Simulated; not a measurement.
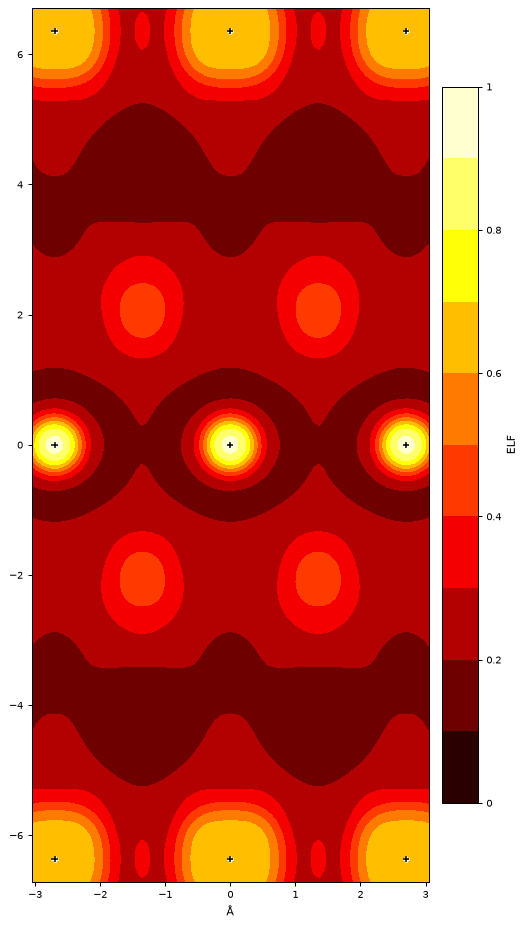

The ELF on a plane through atoms (crosses mark nuclei in the plane).

Level of theory: DFT PBEsol, scalar-relativistic, plane waves, PAW.

Candidates:
A. GaSb, a = 5.99 Å, b = 5.99 Å, c = 5.99 Å, α = 90.00°, β = 90.00°, γ = 90.00°. Space group F-43m; changed on purpose from its base cell (volume × 0.94); computed pressure about 4 GPa in this cell.
B. CuPt, a = 2.70 Å, b = 2.70 Å, c = 12.72 Å, α = 90.00°, β = 90.00°, γ = 120.00°. Space group R-3m; a cell that goes back to a database of computed crystals (as listed there, or changed since), not necessarily the ambient phase; computed without spin polarisation.

Which system is this?

Answer. Candidate B: CuPt on the (100) plane of the conventional cell, which holds Cu and Pt. Cu–Cu (2.70 Å): the ELF is about 0.20 at the midpoint; no localised pair shows between them. Pt–Pt (2.70 Å): the ELF is about 0.30 at the midpoint (no localised pair shows between them).

Wall times with 2 atoms in the input: PBEsol single point, 8.2 s; PBEsol cell relaxation, 2.6 min. They ran on one thread of Arm Neoverse V1. The times give a sense of scale, and aren't a controlled comparison. The hosts were shared, so the times are rough. The program was a development build.
